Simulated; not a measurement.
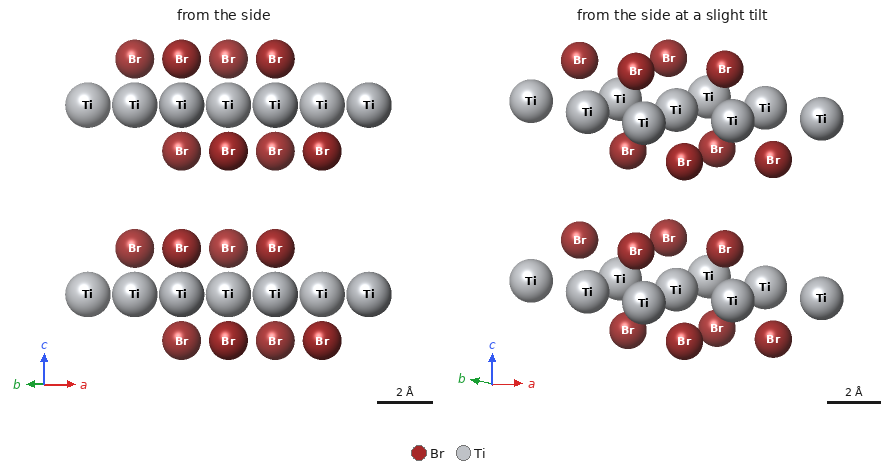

A spheres-only picture of a periodic slab, seen from the side and from the side at a slight tilt. The surface normal points up in side views; the vacuum is left out. 2×2 cells are drawn in the plane, with atoms at the edges repeated.

The cell holds 2 Ti, 4 Br. The slab was cut from bulk TiBr2 (P-3m1).

Q: Give the termination of both faces.

A: The top face ends in Br, the bottom face in Br. The two faces are alike.

Q: How far does the slab extend along the normal?

A: About 10 Å from the lowest to the highest atom.

Q: How are the atomic planes stacked?

A: Six planes: Br / Ti / Br / Br / Ti / Br.

Q: Give the Miller indices of the face.

A: (0 0 1).

Electronic-structure method: DFT PBEsol, scalar-relativistic, plane waves, PAW. Parameters: plane waves up to 420 eV, Brillouin-zone sampling on a 12×12×1 mesh, Gaussian smearing of 0.1 eV, collinear spins.

Q: How much energy takes an electron from the Fermi level to the vacuum on each side?

A: 3.75 eV on both faces.

The structure comes from a structure based on an entry of the Crystallography Open Database, from which, or from its relaxed cell, a slab was cut. The atoms were relaxed in a fixed cell with DFT PBEsol, scalar-relativistic, plane waves, PAW.

The run behind this (6 atoms in its input, 3 SCF iterations) took 28 s of wall time on one thread (processor not recorded). The program was a development build.
